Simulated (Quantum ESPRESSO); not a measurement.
System: monoclinic HfO2, space group P2_1/c, 12 atoms in the cell. The cell is scaled at fixed shape and fractional positions. At 11.76 Å³/atom, a = 5.15 Å, b = 5.22 Å, c = 5.32 Å, α = 90.00°, β = 99.35°, γ = 90.00°. Level of theory: LDA, JTH 2.0 LDA, no spin polarisation, no spin-orbit coupling, 3×3×3 k mesh, 490 eV cutoff; code Quantum ESPRESSO 7.5.

At 11.76 Å³/atom the lowest conduction level lies 4.28 eV (Γ) above the valence top at Γ.

Question: How does this level move from 11.30 Å³/atom to 12.22 Å³/atom?

Answer: Γ falls by 0.28 eV. A straight line against ln V has a slope of −3.6 eV at Γ.

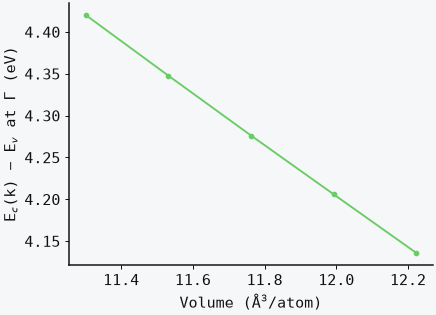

Lowest conduction level at Γ, counted from the valence-band top at Γ.

```csv
volume,Γ (eV)
11.30 Å³/atom,4.42
11.53 Å³/atom,4.35
11.76 Å³/atom,4.28
11.99 Å³/atom,4.21
12.22 Å³/atom,4.14
```

The smallest gap over all k points computed is 4.15, 4.08, 4.01, 3.94 and 3.88 eV in turn; it lies up to 0.27 eV under the lowest value plotted. Spin-orbit coupling is left out, which matters for Hf. LDA, GGA and most meta-GGA functionals understate gaps. A mesh with an odd division misses points of the zone boundary, where a smaller gap can lie.

Run times: 5 timed runs behind this (LDA single point; inputs of 12 atoms) took 55 to 68 s of wall time each (median 61 s), on one thread of Arm Neoverse V1. Launch command: `OMP_NUM_THREADS=1 pw.x -in pw.in > pw.out`. The hosts were shared with other jobs, which can slow a run.
